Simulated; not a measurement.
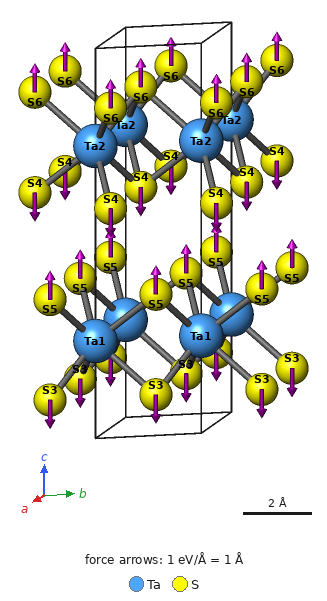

A changed version of solid TaS2 (set up in P6_3/mmc), with the computed forces as purple arrows. Besides, all lengths are scaled by −2.0 % (volume −6.0 %). A ball-and-stick model of the cell of the calculation, seen slightly off an axis.

These are results of DFT, PBEsol, PAW with the program's default frozen-core files, scalar-relativistic, not measurements. Settings: plane-wave cutoff 420 eV; k-point mesh 7 × 7 × 2; occupations fermi dirac; smearing width 0.01 eV; no spin polarisation.

Q: Describe the distortion and the response.

A: The atoms keep their fractional coordinates. No relaxation follows. Energy change: +21.2 meV per atom. Pressure: −1.5 GPa before, 7.9 GPa after. The principal stresses (compression positive) are 8.8 GPa along c and 7.4 GPa across it. The largest forces, 0.89 eV/Å, act on S3, S4, S5 and S6; on S3 it points along −c. Some distances before and after: S–Ta 2.467 → 2.417 Å. The space group stays P6_3/mmc (No. 194).

Limits of the set-up: without a dispersion correction the spacing of layers or molecules that only dispersion holds together is unreliable.

Cost: of two timed runs behind this (inputs of 6 atoms), the shorter needed 3 s of wall time and the longer 30 s, on 2 threads of Arm Neoverse V2. Launch command: `dft run input.yaml --threads 2 --pin off --max-ram 8192MiB --backend cpu --events-out ev --progress --plain --runs-dir out`. The hosts were shared with other jobs. The program was a development build.
